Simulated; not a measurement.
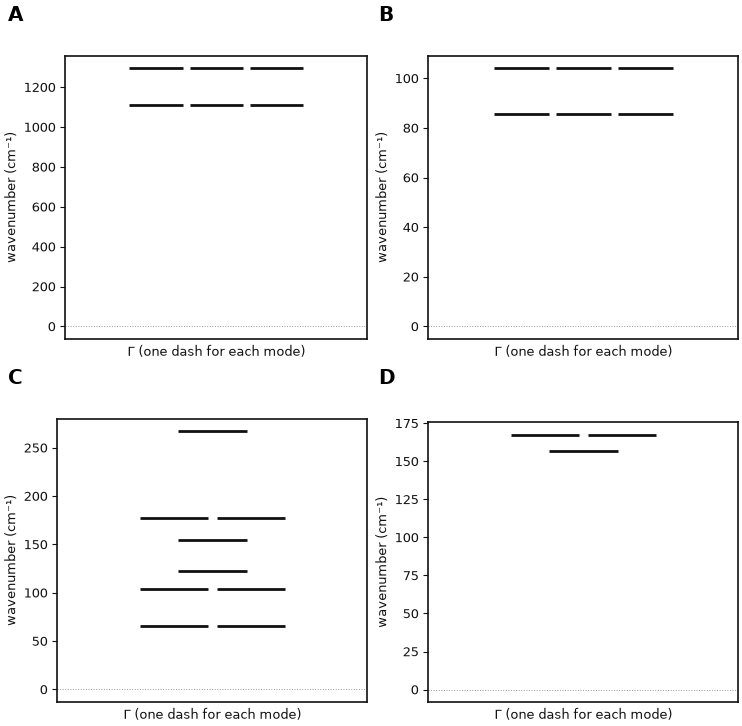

Each panel shows the zone-centre optical phonon frequencies (the three acoustic modes are left out) for one of these solids: NbH₂, Fm-3m (No. 225), 7.7 Å³/atom; NbRu, P4/mmm (No. 123), 15.2 Å³/atom; Sb₂Au, Fm-3m (No. 225), 25.9 Å³/atom; TiCd, P4/nmm (No. 129), 18.2 Å³/atom.

Calculation: harmonic phonon frequencies at the zone centre with atoms at rest in the given cell, without the long-range term of polar modes, the three translations left out, imaginary frequencies are negative; plane waves with PAW datasets, Γ-centred k mesh. Level: PBEsol, no spin polarisation.

Question: Which panel belongs to which solid?

Answer: A is NbH₂ (modes from 1111.7 to 1294.1 cm⁻¹); B is Sb₂Au (modes from 85.6 to 104.0 cm⁻¹); C is TiCd (modes from 65.6 to 266.9 cm⁻¹); D is NbRu (modes from 156.8 to 167.3 cm⁻¹).

For NbH₂, limits of the calculation: metal sensitive to the k mesh.

For NbRu, limits of the calculation: metal sensitive to the k mesh.

For Sb₂Au, limits of the calculation: metal sensitive to the k mesh.

For TiCd, limits of the calculation: metal sensitive to the k mesh.

Time and hardware: 4 timed runs behind this (PBEsol phonon) took 26 s to 6.7 min of wall time each, on one thread of Arm Neoverse V1 or Arm Neoverse V2. Launch command: `dft run input.yaml --threads 1 --pin off --max-ram 3072MiB --backend cpu --events-out ev --progress --plain --runs-dir out`. The hosts were shared, so the times are rough. The program was a development build.
